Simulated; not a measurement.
**Geometry relaxation, with input and output: Ti$_{18}$H (part 1 of 2)**

Ti$_{18}$H (defect cell, 19 atoms in the cell), computed with DFT PBEsol, scalar-relativistic, plane waves, PAW, no spin polarisation.

The structure derives from an entry of the Crystallography Open Database. It belongs to a series of runs on one base structure; here: H interstitial, charge +0, atoms relaxed. Figures and captions count atoms from 1; the log counts them from 0 in places.

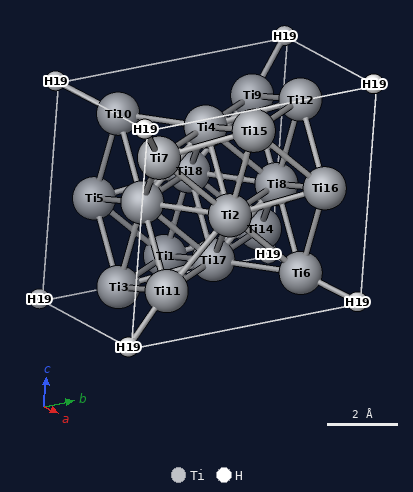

The structure as given in the input (ball-and-stick view of the cell of the calculation, seen slightly off an axis; atoms are numbered from 1 in the order of the input). Near neighbours in the crystal (not all of them lie inside the picture): Ti has 12 Ti at 2.84 to 2.90 Å; Ti has 1 H at 1.93 to 2.13 Å and 12 Ti at 2.84 to 2.90 Å; H has 6 Ti at 1.93 to 2.13 Å.

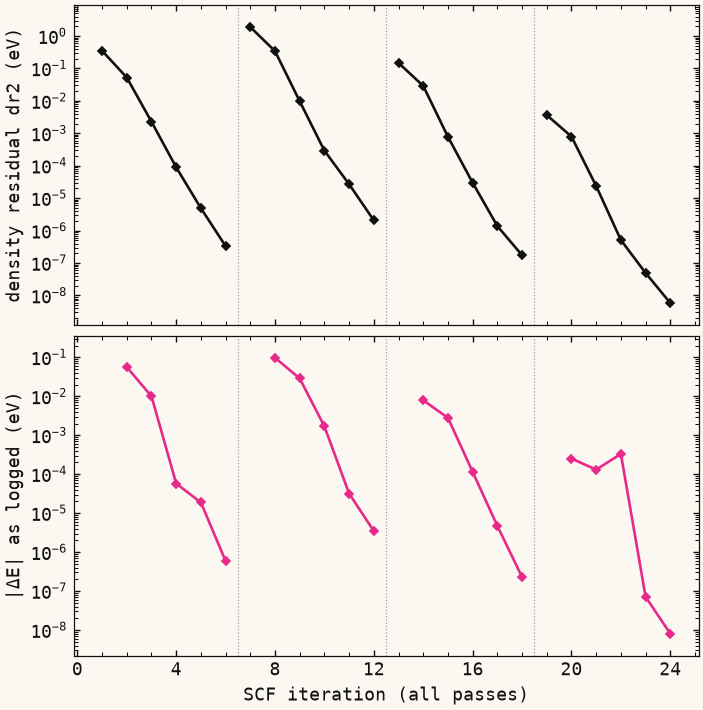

Convergence of the self-consistent field: density residual dr2 and size of the energy change against the SCF iteration. The dotted lines part the SCF passes of the relaxation: geometry steps, rejected trials and re-solves on a re-selected basis. The passes take 6, 6, 6 and 6 iterations.

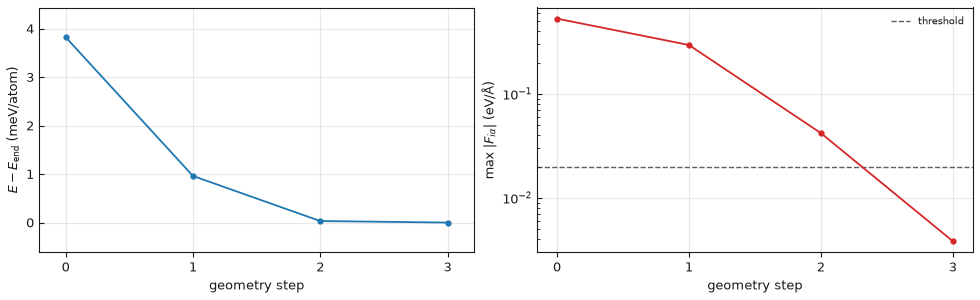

Progress of the relaxation, step by step (the first geometry is step 0 here and step 1 in the log).

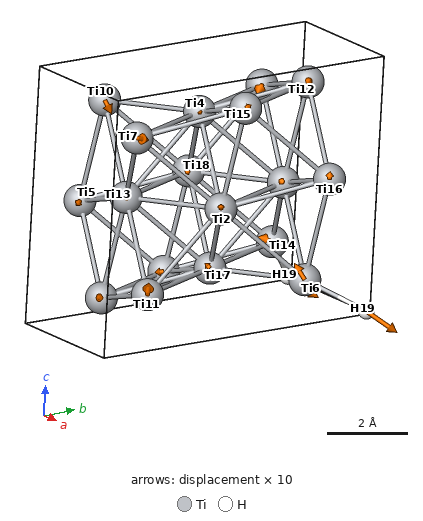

The starting structure with the displacements as orange arrows, magnified 10 times (ball-and-stick view of the cell of the calculation, seen slightly off an axis). H19 moves most: 0.096 Å. Largest moves by element: H 0.096 Å, Ti 0.051 Å. The cell doesn't change. Distances before and after: Ti6–H19 1.935 → 2.067 Å, Ti10–Ti11 2.900 → 2.980 Å, Ti14–H19 1.996 → 2.067 Å, Ti10–H19 2.126 → 2.067 Å. Among the angles that change: Ti9–H19–Ti11 174.3° → 180.0°, Ti7–H19–Ti14 174.6° → 180.0°, Ti6–H19–Ti14 92.6° → 87.8°. The energy falls by 3.8 meV per atom in 3 geometry steps. Largest force component: 0.53 eV/Å at the start, 0.0038 eV/Å at the end. (Atoms are counted from 1 in the order of the input.)

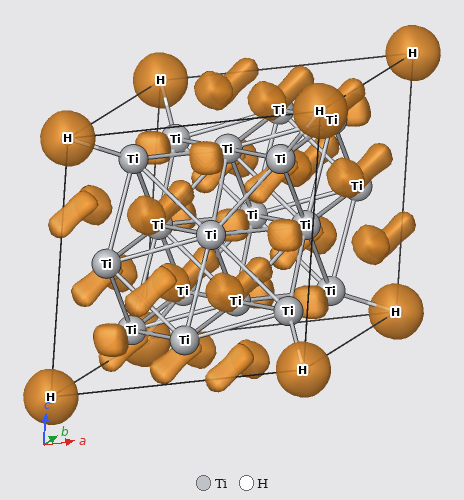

Isosurface of the ELF at 0.6 (orange), seen slightly off an axis. Only the valence region is drawn (cores and ρ < 0.01 e/Å³ removed). Sticks mark near contacts. The outline is the calculation cell. Along the contacts the grid gives the following. Ti–H (2.07 Å): the ELF climbs to about 1 towards the hydrogen, as it does in any bond to H. Ti–Ti (2.83 Å): the ELF is about 0.20 at the midpoint; no localised pair between them. The fields are those of the smooth PAW valence density.

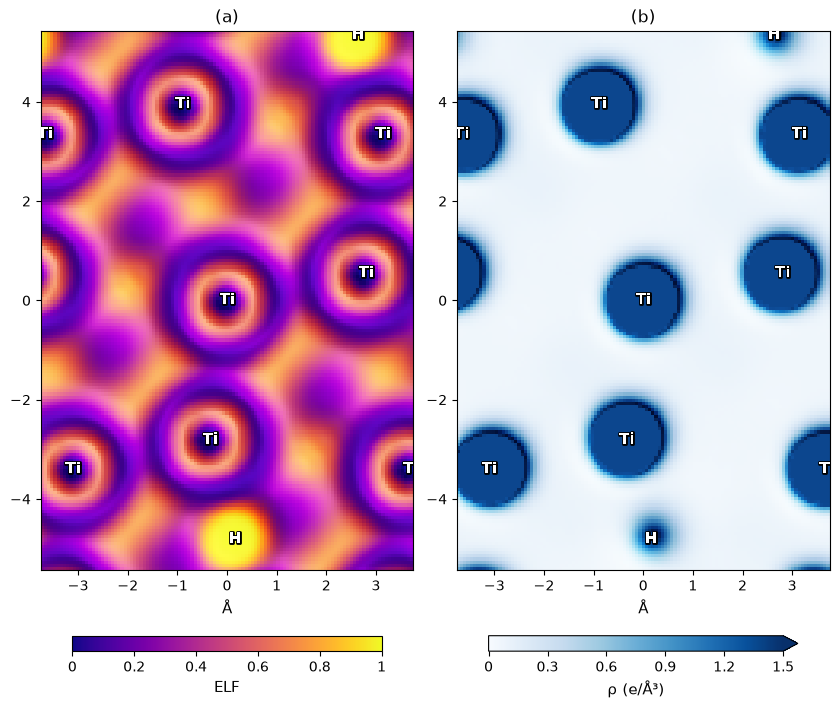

(a) ELF; (b) valence charge density (pseudo) on the (11̄0) plane of the calculation cell. Ti–H (2.07 Å): ρ at the midpoint is about 0.32 e/Å³, with its minimum of 0.27 e/Å³ about 1.2 Å from Ti; the ELF climbs to about 1 towards the hydrogen. Ti–Ti (2.83 Å): ρ is about 0.2 e/Å³ halfway; the ELF is about 0.20 at the midpoint; no localised pair between them. Ti–Ti (2.85 Å): the density is about 0.2 e/Å³ at the midpoint; the ELF is about 0.20 at the midpoint (no shared electron pair). Away from the nuclei the density in this plane falls to 0.15 e/Å³ at its lowest.  The strong features right at Ti lie inside the PAW spheres (semicore, d or f shells) and say nothing about bonding.

The input and output of the run follow.

Input:
```yaml
crystal:
  lattice:
    - [4.3506528002, -2.5118505654, -4.5909904469]
    - [-4.3506528002, -2.5118505654, -4.5909904469]
    - [0.0, 5.0237011307, -4.5909904469]
  atoms:
    - { symbol: Ti, position: [0.1388888889, 0.4722222222, 0.1388888889] }
    - { symbol: Ti, position: [0.8055555556, 0.4722222222, 0.4722222222] }
    - { symbol: Ti, position: [0.4722222222, 0.1388888889, 0.1388888889] }
    - { symbol: Ti, position: [0.4722222222, 0.4722222222, 0.8055555556] }
    - { symbol: Ti, position: [0.1388888889, 0.1388888889, 0.4722222222] }
    - { symbol: Ti, position: [0.8055555556, 0.8055555556, 0.1388888889] }
    - { symbol: Ti, position: [0.8055555556, 0.1388888889, 0.8055555556] }
    - { symbol: Ti, position: [0.4722222222, 0.8055555556, 0.4722222222] }
    - { symbol: Ti, position: [0.1388888889, 0.8055555556, 0.8055555556] }
    - { symbol: Ti, position: [0.1944444444, 0.1944444444, 0.8611111111] }
    - { symbol: Ti, position: [0.8611111111, 0.1944444444, 0.1944444444] }
    - { symbol: Ti, position: [0.5277777778, 0.8611111111, 0.8611111111] }
    - { symbol: Ti, position: [0.5277777778, 0.1944444444, 0.5277777778] }
    - { symbol: Ti, position: [0.1944444444, 0.8611111111, 0.1944444444] }
    - { symbol: Ti, position: [0.8611111111, 0.5277777778, 0.8611111111] }
    - { symbol: Ti, position: [0.8611111111, 0.8611111111, 0.5277777778] }
    - { symbol: Ti, position: [0.5277777778, 0.5277777778, 0.1944444444] }
    - { symbol: Ti, position: [0.1944444444, 0.5277777778, 0.5277777778] }
    - { symbol: H, position: [-0.0059673839, -0.0111741917, 0.0100676843] }
basis:
  ecutwfc: 420
  xc_grid: 2
kpoints:
  mp_grid: { grid: [4, 4, 4], shift: [0.5, 0.5, 0.5] }
hamiltonian:
  xc: pbesol
scf:
  occupations: { method: gaussian, width: 0.1 }
output:
  forces: true
  stress: false
  eigenvalues: true
  write_density: true
  write_potential: true
  elf: true
  volumetric_format: npy
relax:
  adjacent_minimum: "off"
  f_tol: 0.02
  max_steps: 60
```

Launch command:
```bash
dft run input.yaml --threads 4 --pin off --max-ram 8192MiB --backend cpu --events-out ev --progress --plain --runs-dir out
```

Output:
```
Engine: dft, x86_64-unknown-linux-gnu
Pseudopotentials: kind: paw
Pseudopotential: Ti, paw, valence charge 12, recommended cutoff 420 eV (normal), Ti.paw
Pseudopotential: H, paw, valence charge 1, recommended cutoff 420 eV (normal), H.paw
Functional definition: PBEsol
  exchange = pbesol_x
  correlation = pbesol_c
Crystal: 19 atoms, lattice volume = 301.027 Å³
Basis set: ecut = 420 eV, 5913 PW (Γ), exchange–correlation on 96×96×96 points (8 copies of the dense FFT grid, shifted against one another)
Bands: 131, of which v1, the nominal top of the filled ones, is band 109 counted from 1 (108 counted from 0)
Symmetry: 1 space group operations
Space group: P1 (ITA 1), of the structure as read, at distance tolerance 6.7e-5 Å
k-points: 32 of 64 (time reversal used)
Non-local potential: Ti, projectors of the file, l = 0: 3, l = 1: 2, l = 2: 3, l = 3: 1
Non-local potential: H, projectors of the file, l = 0: 2, l = 1: 1
PAW form: soft (Blöchl's): semilocal exchange-correlation on the pseudo side does not see the compensation charge
PAW frozen core: Ti, regenerated for the run's functional, and the local potential with it (the file was generated under x = pbe(κ = 0.804, μ = 0.2195149727645171), c = pbe(β = 0.06672455060314922))
PAW one-centre angular grid: Ti, 590 points (default); XC on 64 Gauss nodes
PAW one-centre angular grid: H, 110 points (default); XC on 64 Gauss nodes
Initial density: superposition of atomic densities (neutral atoms: chi_scale 0, normalization atom), corrected by the library's trained network
Initial wavefunctions: pseudopotential atomic-orbital guess
Functional: x = pbesol(κ = 0.804, μ = 0.12345679012345678), c = pbesol(β = 0.046)
SCF iter   1: F=—  HF=-44546.383390 eV  |F-HF|=—  |Δ(HF+E_count)|=         —  Δρ=9.36e-3  dr2=3.52e-1  ethr=1.77e-3  ⟨swp⟩=7.4  Hψ=16491  notcnv=0
preconditioner: auto → Kerker (q_TF=auto, 2.583 Å⁻¹)  [metal: Δε(μ)=0.006 eV  Ē_g=2.578 eV  σ=0.100 eV  W_gap=0.03  n_scr=92 (ndim 8)  ℏωp=18.3 eV  f_vac=0.000  D(μ)=21.26/eV (n_scr^D=220)]
SCF iter   2: F=—  HF=-44546.327117 eV  |F-HF|=—  |Δ(HF+E_count)|=   5.63e-2  Δρ=3.72e-3  dr2=5.26e-2  ethr=1.62e-4  ⟨swp⟩=2.4  Hψ=6261  notcnv=0  defer=207
SCF iter   3: F=—  HF=-44546.317107 eV  |F-HF|=—  |Δ(HF+E_count)|=   1.00e-2  Δρ=8.22e-4  dr2=2.27e-3  ethr=2.42e-5  ⟨swp⟩=2.1  Hψ=5171  notcnv=0  defer=207
SCF iter   4: F=—  HF=-44546.317164 eV  |F-HF|=—  |Δ(HF+E_count)|=   5.77e-5  Δρ=1.54e-4  dr2=8.95e-5  ethr=1.05e-6  ⟨swp⟩=2.2  Hψ=5286  notcnv=0  defer=207
iter 5 did not close the SCF: its close was put off for the readings that it lacked (scf_convergence_deferred on its scf_iter line)
SCF iter   5: F=-44546.317143 eV  HF=-44546.317146 eV  |F-HF|=2.85e-6  |Δ(HF+E_count)|=   1.88e-5  Δρ=3.91e-5  dr2=4.90e-6  ethr=4.12e-8  ⟨swp⟩=2.2  Hψ=5290  notcnv=0  defer=207
SCF iter   6: F=-44546.317145 eV  HF=-44546.317145 eV  |F-HF|=2.52e-7  |Δ(HF+E_count)|=   5.91e-7  Δρ=9.89e-6  dr2=3.33e-7  ethr=2.26e-9  ⟨swp⟩=14.7  Hψ=29157  notcnv=0
SCF 1 converged in 6 iterations: F = -44546.317145 eV  dr2 = 3.33e-7
  greatest PAW one-centre occupation: 0.999 electrons in one spin orbital (limit 2), on the Ti atom at site 15 (counted from 0), in its partial waves of l = 0
relax step   1: F+E_penalty+E_count = -44546.31714479 eV  Δ(F+E_penalty+E_count) = +0.000e0 eV  max|allowed force component| = 5.311e-1 eV/Å  Δτ_max = 0.0000 Å  (6 SCF iters, dr2 threshold 1.00e-5 eV, accepted)
Initial density: handed on by an earlier stage of this run
Initial wavefunctions: those handed on with the density
iter 1 solved again at ethr=9.04e-4 eV; its pass at ethr=3.10e-3 eV (dr2=1.96e0 eV) is discarded
SCF iter   1: F=—  HF=-44546.499960 eV  |F-HF|=—  |Δ(HF+E_count)|=         —  Δρ=1.20e-2  dr2=1.89e0  ethr=9.04e-4  ⟨swp⟩=1.0  Hψ=12390  notcnv=0  defer=202
preconditioner: auto → Kerker (q_TF=auto, 2.583 Å⁻¹)  [metal: Δε(μ)=0.042 eV  Ē_g=2.550 eV  σ=0.100 eV  W_gap=0.22  n_scr=92 (ndim 8)  ℏωp=18.3 eV  f_vac=0.000  D(μ)=21.64/eV (n_scr^D=226)]
SCF iter   2: F=—  HF=-44546.402105 eV  |F-HF|=—  |Δ(HF+E_count)|=   9.79e-2  Δρ=4.58e-3  dr2=3.43e-1  ethr=8.73e-4  ⟨swp⟩=2.1  Hψ=4391  notcnv=0  defer=202
SCF iter   3: F=—  HF=-44546.373271 eV  |F-HF|=—  |Δ(HF+E_count)|=   2.88e-2  Δρ=1.16e-3  dr2=9.76e-3  ethr=1.58e-4  ⟨swp⟩=2.0  Hψ=5110  notcnv=0  defer=202
SCF iter   4: F=—  HF=-44546.371582 eV  |F-HF|=—  |Δ(HF+E_count)|=   1.69e-3  Δρ=2.09e-4  dr2=2.91e-4  ethr=4.50e-6  ⟨swp⟩=2.1  Hψ=5765  notcnv=0  defer=204
SCF iter   5: F=—  HF=-44546.371551 eV  |F-HF|=—  |Δ(HF+E_count)|=   3.19e-5  Δρ=7.67e-5  dr2=2.69e-5  ethr=1.34e-7  ⟨swp⟩=2.1  Hψ=5329  notcnv=0  defer=204
SCF iter   6: F=-44546.371546 eV  HF=-44546.371547 eV  |F-HF|=1.44e-6  |Δ(HF+E_count)|=   3.47e-6  Δρ=2.15e-5  dr2=2.07e-6  ethr=8.13e-9  ⟨swp⟩=16.9  Hψ=35049  notcnv=0
SCF 2 converged in 6 iterations: F = -44546.371546 eV  dr2 = 2.07e-6
  greatest PAW one-centre occupation: 0.999 electrons in one spin orbital (limit 2), on the Ti atom at site 4 (counted from 0), in its partial waves of l = 0
relax step   2: F+E_penalty+E_count = -44546.37154560 eV  Δ(F+E_penalty+E_count) = -5.440e-2 eV  max|allowed force component| = 2.962e-1 eV/Å  Δτ_max = 0.0733 Å  (6 SCF iters, dr2 threshold 1.76e-5 eV, accepted)
SCF iter   1: F=—  HF=-44546.399820 eV  |F-HF|=—  |Δ(HF+E_count)|=         —  Δρ=3.38e-3  dr2=1.48e-1  ethr=8.57e-4  ⟨swp⟩=2.0  Hψ=6640  notcnv=0  defer=200
preconditioner: auto → Kerker (q_TF=auto, 2.583 Å⁻¹)  [metal: Δε(μ)=0.042 eV  Ē_g=2.555 eV  σ=0.100 eV  W_gap=0.23  n_scr=92 (ndim 8)  ℏωp=18.3 eV  f_vac=0.000  D(μ)=22.18/eV (n_scr^D=226)]
SCF iter   2: F=—  HF=-44546.391904 eV  |F-HF|=—  |Δ(HF+E_count)|=   7.92e-3  Δρ=1.39e-3  dr2=2.90e-2  ethr=6.81e-5  ⟨swp⟩=1.1  Hψ=4836  notcnv=0  defer=201
SCF iter   3: F=—  HF=-44546.389106 eV  |F-HF|=—  |Δ(HF+E_count)|=   2.80e-3  Δρ=3.25e-4  dr2=7.82e-4  ethr=1.34e-5  ⟨swp⟩=2.0  Hψ=5165  notcnv=0  defer=201
SCF iter   4: F=—  HF=-44546.389220 eV  |F-HF|=—  |Δ(HF+E_count)|=   1.15e-4  Δρ=6.40e-5  dr2=2.99e-5  ethr=3.61e-7  ⟨swp⟩=2.1  Hψ=5208  notcnv=0  defer=201
iter 5 did not close the SCF: its close was put off for the readings that it lacked (scf_convergence_deferred on its scf_iter line)
SCF iter   5: F=-44546.389215 eV  HF=-44546.389216 eV  |F-HF|=9.31e-7  |Δ(HF+E_count)|=   4.71e-6  Δρ=1.99e-5  dr2=1.38e-6  ethr=1.38e-8  ⟨swp⟩=2.2  Hψ=5333  notcnv=0  defer=201
SCF iter   6: F=-44546.389215 eV  HF=-44546.389215 eV  |F-HF|=1.41e-7  |Δ(HF+E_count)|=   2.29e-7  Δρ=6.07e-6  dr2=1.74e-7  ethr=6.37e-10  ⟨swp⟩=13.5  Hψ=29361  notcnv=0
SCF 3 converged in 6 iterations: F = -44546.389215 eV  dr2 = 1.74e-7
relax step   3: F+E_penalty+E_count = -44546.38921534 eV  Δ(F+E_penalty+E_count) = -1.767e-2 eV  max|allowed force component| = 4.204e-2 eV/Å  Δτ_max = 0.0268 Å  (6 SCF iters, dr2 threshold 5.48e-6 eV, accepted)
SCF iter   1: F=—  HF=-44546.389866 eV  |F-HF|=—  |Δ(HF+E_count)|=         —  Δρ=6.58e-4  dr2=3.65e-3  ethr=4.59e-5  ⟨swp⟩=2.0  Hψ=5832  notcnv=0  defer=34
preconditioner: auto → Kerker (q_TF=auto, 2.583 Å⁻¹)  [metal: Δε(μ)=0.049 eV  Ē_g=2.553 eV  σ=0.100 eV  W_gap=0.26  n_scr=92 (ndim 8)  ℏωp=18.3 eV  f_vac=0.000  D(μ)=21.85/eV (n_scr^D=226)]
SCF iter   2: F=—  HF=-44546.389614 eV  |F-HF|=—  |Δ(HF+E_count)|=   2.52e-4  Δρ=3.03e-4  dr2=7.95e-4  ethr=1.68e-6  ⟨swp⟩=1.0  Hψ=4832  notcnv=0  defer=34
SCF iter   3: F=—  HF=-44546.389484 eV  |F-HF|=—  |Δ(HF+E_count)|=   1.31e-4  Δρ=6.14e-5  dr2=2.37e-5  ethr=3.66e-7  ⟨swp⟩=2.0  Hψ=5164  notcnv=0  defer=34
SCF iter   4: F=—  HF=-44546.389816 eV  |F-HF|=—  |Δ(HF+E_count)|=   3.32e-4  Δρ=1.07e-5  dr2=5.12e-7  ethr=1.09e-8  ⟨swp⟩=2.1  Hψ=5232  notcnv=0  defer=34
iter 5 did not close the SCF: its close was put off for the readings that it lacked (scf_convergence_deferred on its scf_iter line)
SCF iter   5: F=-44546.389815 eV  HF=-44546.389815 eV  |F-HF|=3.35e-8  |Δ(HF+E_count)|=   7.15e-8  Δρ=3.60e-6  dr2=4.95e-8  ethr=2.36e-10  ⟨swp⟩=2.2  Hψ=5337  notcnv=0  defer=34
SCF iter   6: F=-44546.389815 eV  HF=-44546.389815 eV  |F-HF|=4.80e-9  |Δ(HF+E_count)|=   8.05e-9  Δρ=1.05e-6  dr2=5.84e-9  ethr=2.28e-11  ⟨swp⟩=11.1  Hψ=23586  notcnv=0
SCF 4 converged in 6 iterations: F = -44546.389815 eV  dr2 = 5.84e-9
relax step   4: F+E_penalty+E_count = -44546.38981545 eV  Δ(F+E_penalty+E_count) = -6.001e-4 eV  max|allowed force component| = 3.832e-3 eV/Å  Δτ_max = 0.0086 Å  (6 SCF iters, accepted)
SCF converged after 6 iterations
Free energy (F): -44546.389815 eV
Harris-Foulkes:  -44546.389815 eV  (|F-HF|=4.80e-9)
Internal energy: -44546.280631 eV  (E = F + TS)
E sigma→0 (E₀):  -44546.335223 eV
Entropy (-TS):   -0.109184 eV (-5.747 meV/atom)
Fermi energy:    13.936595 eV
--- Per-component energies (eV) ---
  E_band       = -2682.451461
  E_kinetic    = 4932.319628
  E_local      = -14219.986991  (includes V_loc(G=0)·N_el)
  E_nonlocal   = 170.384657
  E_hartree    = 5856.921068
  E_xc         = -1755.542098
  E_vxc        = -2206.742942  (∫ρ·V_xc dr)
  E_paw        = -18406.895261  (= ΣΔE_a)
  E_vpaw       = -3072.270352  (= ΣTr[D̂ρ^β])
  E_aug_tail   = 0.000748  (compensation charges beyond the density's cutoff)
  E_ewald      = -21125.991300
  E_core_change = 2.508918  (= ΣΔE_core)
  E_smearing   = -0.109184  (= −TS)
  E_closure    = 0.000000  (closes the sum)
  Σ components = -44546.389815   (vs F -44546.389815, Δ=0.00e0)
```

Timing: a run of the PBEsol relaxation behind this (19 atoms in its input) took 2.2 min of wall time on 4 threads of Intel Xeon Platinum 8488C (Sapphire Rapids), with a peak memory of 1.7 GiB. The host was shared with other jobs. The program was a development build.
